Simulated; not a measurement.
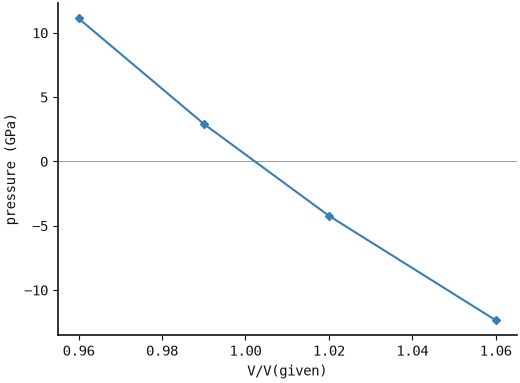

The figure shows the pressure against V/V(given).

Method: periodic Kohn-Sham DFT of a crystal at fixed atoms, scaled to the stated factor times the given cell; pressure positive in compression, energy less spherical unpolarised free atoms. Level: PBEsol.

Q: For which of these solids was it computed?
A. AlAs, F-43m (No. 216), 22.7 Å³/atom
B. BN, P6_3/mmc (No. 194), 9.0 Å³/atom
C. LiGa, Fd-3m (No. 227), 14.7 Å³/atom

A: B, BN: pressure from −12.3 GPa to 11.1 GPa. The others give: LiGa, pressure from −2.645 GPa to 1.738 GPa; AlAs, pressure from −2.148 GPa to 5.787 GPa.

For AlAs, limits of the calculation: PAW files made with PBE.

For BN, limits of the calculation: PAW files made with PBE; the atomic fractions, and in a volume scan the shape, are frozen while scaling, which makes layered, chain and framework solids too stiff.

For LiGa, limits of the calculation: PAW files made with PBE.

Cost: 12 timed runs behind this (inputs of 2 to 4 atoms) needed 1.6 to 9.8 s of wall time each (median 3.1 s), on one thread of various Arm Neoverse and Intel Xeon processors. The hosts were shared, so the times are rough. The program was a development build.
